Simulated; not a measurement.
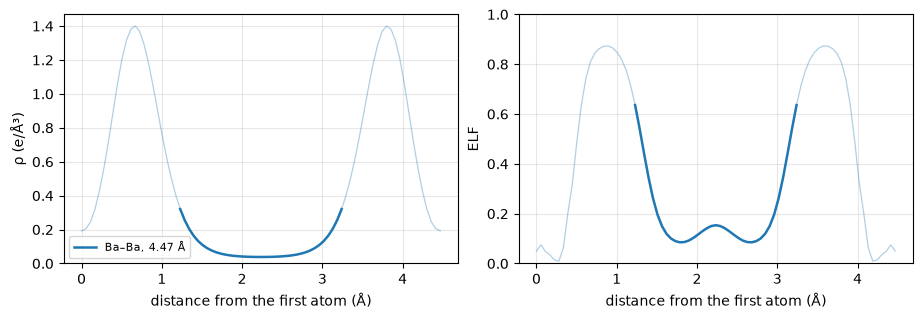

*Ba. Valence pseudo-density and electron localisation function along straight lines between neighbouring atoms. Thin, pale parts lie inside the atomic spheres.*

Space group P6₃/mmc; a cell that goes back to a database of computed crystals (as listed there, or changed since), not necessarily the ambient phase.

The calculation used an electronic-structure code, DFT PBE, scalar-relativistic, plane waves, PAW.

The density is the valence pseudo-density of a PAW calculation; it isn't the true density close to the nuclei.

> What can be read from the curves?

Ba–Ba (4.47 Å): ρ is about 0.04 e/Å³ halfway; the ELF is about 0.15 at the midpoint; no localised pair shows between them.

Cost: the PBE cell relaxation behind this (6 atoms in its input) needed 57 s (wall time) on one thread of AMD EPYC 7R43 (Zen 3), with a peak memory of 0.75 GiB. The host was shared with other jobs. The program was a development build.
